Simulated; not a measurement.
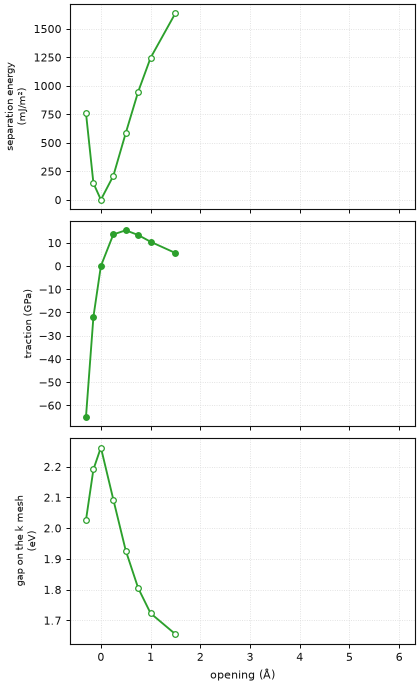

The figure shows the separation energy, traction and gap on the k mesh against opening for BaTiO₃, space group Pm-3m (No. 221).

Starting cell:
```
CELL_PARAMETERS angstrom
0.00000 -4.02887 0.00000
0.00000 0.00000 -4.02887
12.08662 0.00000 0.00000
ATOMIC_POSITIONS crystal
Ba 0.50000 0.50000 0.08332
Ba 0.50000 0.50000 0.41665
Ba 0.50000 0.50000 0.74998
Ti 0.00000 0.00000 0.91665
Ti 0.00000 0.00000 0.24998
Ti 0.00000 0.00000 0.58332
O 0.00000 0.00000 0.08332
O 0.00000 0.00000 0.41665
O 0.00000 0.00000 0.74998
O 0.50000 0.00000 0.24998
O 0.50000 0.00000 0.58332
O 0.50000 0.00000 0.91665
O 0.00000 0.50000 0.24998
O 0.00000 0.50000 0.58332
O 0.00000 0.50000 0.91665
```

How it was computed, with an electronic-structure code: rigid opening of a crystal across a plane by lengthening cell vector c along the normal, one cut a cell, unrelaxed, by plane-wave density functional theory with PAW datasets, free energies less that of the undisturbed cell; scalar-relativistic. Level: PBE+U, no spin polarisation.

- wave cutoff: 420 eV
- k mesh: 7×7×3
- occupations: Gaussian
- smearing width: 0.05 eV
- k shift: (0, 0, 0) (mesh steps)
- start: relaxed
- height of the cut: 0 (fraction of cell vector c)

The points at opening 2.00 Å, 3.00 Å, 4.50 Å and 6.00 Å are left out of the plot. What values does the calculation give there?

| opening (Å) | separation energy (mJ/m²) | traction (GPa) | gap on the k mesh (eV) |
| --- | --- | --- | --- |
| 2.00 | 1839.8 | 2.81 | 1.680 |
| 3.00 | 1992.0 | 0.73 | 1.704 |
| 4.50 | 2043.4 | 0.15 | 1.687 |
| 6.00 | 2057.0 | 0.06 | 1.667 |

Limits of the calculation: odd k mesh can miss points on the zone edge.

Run times: 12 of the runs behind this (PBE+U single point; inputs of 15 atoms) needed 15 to 46 s of wall time each (median 25 s), on 2 threads of Intel Xeon Platinum 8488C (Sapphire Rapids). Launch command: `dft run input.yaml --threads 2 --pin off --max-ram 5120MiB --backend cpu --events-out ev --progress --plain --runs-dir out`. The hosts were shared with other jobs. The program was a development build.
